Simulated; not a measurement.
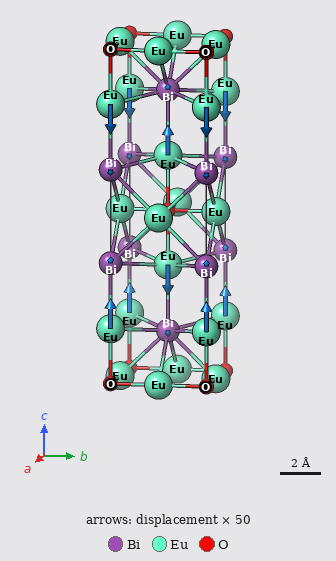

This is a relaxation of a crystal of Eu4Bi2O (set up in I4/mmm). The starting structure is drawn; blue arrows show the displacements (the part carried along by the change of the cell is left out), magnified 50 times.

A ball-and-stick model of the conventional cell (2 times the calculation's cell), seen slightly off an axis. Lengths and directions refer to the drawn axes.

Computed with DFT PBE+U, scalar-relativistic, plane waves, PAW.

Input
```yaml
crystal:
  lattice:
    - [-2.47529909, 2.47529909, 8.60016169]
    - [2.47529909, -2.47529909, 8.60016169]
    - [2.47529909, 2.47529909, -8.60016169]
  atoms:
    - { symbol: Bi, position: [0.63973925, 0.63973925, 0.0] }
    - { symbol: Bi, position: [0.36026075, 0.36026075, 0.0] }
    - { symbol: Eu, position: [0.0, 0.5, 0.5], spin: 7.38 }
    - { symbol: Eu, position: [0.5, 0.0, 0.5], spin: 7.38 }
    - { symbol: Eu, position: [0.83585341, 0.83585341, 0.0], spin: 7.54 }
    - { symbol: Eu, position: [0.16414659, 0.16414659, 0.0], spin: 7.54 }
    - { symbol: O, position: [0.0, 0.0, 0.0] }
basis:
  ecutwfc: 420
kpoints:
  mp_grid: { grid: [10, 10, 10] }
hamiltonian:
  xc: pbe
  hubbard: { sites: [{ species: Eu, l: f, u_eff: 6.0 }] }
scf:
  occupations: { method: gaussian, width: 0.05 }
  lower_state_search: "off"
output:
  forces: true
  stress: true
  eigenvalues: true
  populations: true
  hubbard: { sites: [{ species: Eu, l: f }] }
  write_density: true
  write_potential: true
  elf: true
  volumetric_format: npy
magnetization:
  spin_polarized: true
relax:
  adjacent_minimum: "off"
  f_tol: 0.005
  max_steps: 80
  cell: { stress_tol: 0.05 }
```

Command:
```bash
dft run input.yaml --threads 8 --pin off --max-ram 14336MiB --backend cpu --events-out ev --progress --plain --runs-dir out
```

### Atoms of which element are displaced furthest, and by how much?

Europium: up to 0.032 Å, against 0.007 Å for bismuth.

### Describe the change and its energy.

The largest moves relative to the cell, 0.032 Å, are those of Eu5 and Eu6. Eu6 goes along +c. By element the largest moves are Eu 0.032 Å, Bi 0.007 Å. O stays in place. Cell: a = b 4.951 → 5.009 Å (+1.2 %), c 17.200 → 17.442 Å (+1.4 %). Volume +3.8 %. Near-neighbour distances that change, for instance: Eu5–O7 2.823 → 2.895 Å, Bi1–Eu6 3.526 → 3.572 Å, Eu3–Eu4 3.501 → 3.542 Å, Bi1–Eu3 3.450 → 3.490 Å. The space group stays I4/mmm (No. 139). Over 4 accepted moves (6 points after the start) the energy falls by 6.2 meV per atom. The largest force component goes from 0.13 to 0.0033 eV/Å. Pressure: 1.65 GPa at the start and 0.00 GPa at the end. At 2 points the geometry stayed and the basis and grid were re-selected for the new cell (energy shift of 1.0 meV per atom at most each time).

Time and hardware: the PBE+U cell relaxation behind this (7 atoms in its input) took 7.3 min (wall time) on 8 threads of Arm Neoverse V1, with a peak memory of 3.4 GiB. The host was shared, and the program was a development build.
